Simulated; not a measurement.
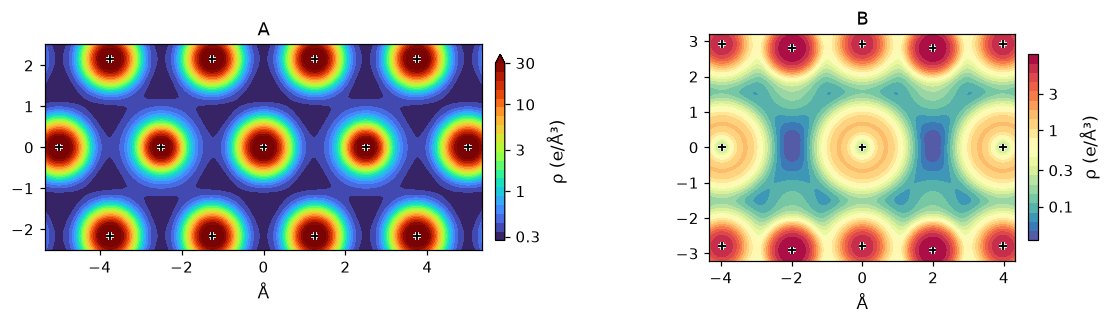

The valence electron density of 2 systems, each on a plane through atoms (crosses mark nuclei in the plane).

Computed with an electronic-structure code, DFT r2SCAN, scalar-relativistic, plane waves, PAW.

System 1: BaTiO₃, the (011̄) plane of the conventional cell. Space group P4mm; computed without spin polarisation.

```
CELL_PARAMETERS angstrom
3.97224 0.00000 0.00000
0.00000 3.97224 0.00000
0.00000 0.00000 4.11276
ATOMIC_POSITIONS crystal
Ba 0.00000 0.00000 0.99559
Ti 0.50000 0.50000 0.47749
O 0.50000 0.50000 0.03460
O 0.50000 0.00000 0.51766
O 0.00000 0.50000 0.51766
```

System 2: Ni₃Ge, the (111) plane of the conventional cell. Space group Pm-3m; a cell that goes back to a database of computed crystals (as listed there, or changed since), not necessarily the ambient phase; computed without spin polarisation.

```
Ni Ge
1.0
     3.53033    0.00000    0.00000
     0.00000    3.53033    0.00000
     0.00000    0.00000    3.53033
Ni Ge
3 1
Cartesian
  1.7652 0.0000 1.7652
  0.0000 1.7652 1.7652
  1.7652 1.7652 0.0000
  0.0000 0.0000 0.0000
```

Q: Which map belongs to which system?

A: Panel A is system 2, Ni₃Ge: the plane holds Ni and Ge. Ni–Ni (2.50 Å): ρ at the midpoint is about 0.32 e/Å³. Panel B is system 1, BaTiO₃: the plane holds Ba, Ti and O. Ba–O (2.79 Å): ρ at the midpoint is about 0.2 e/Å³.

Wall times: r2SCAN single point (4 atoms), 57 s on one thread of AMD EPYC (Zen 3); r2SCAN cell relaxation (5 atoms), 62 s on 2 threads of Intel Xeon 6975P-C (Granite Rapids). Launch command of the longer: `dft run input.yaml --threads 2 --pin off --max-ram 5120MiB --backend cpu --events-out ev --progress --plain --runs-dir out`. This isn't a like-for-like benchmark. The hosts were shared, so the times are rough. The program was a development build.
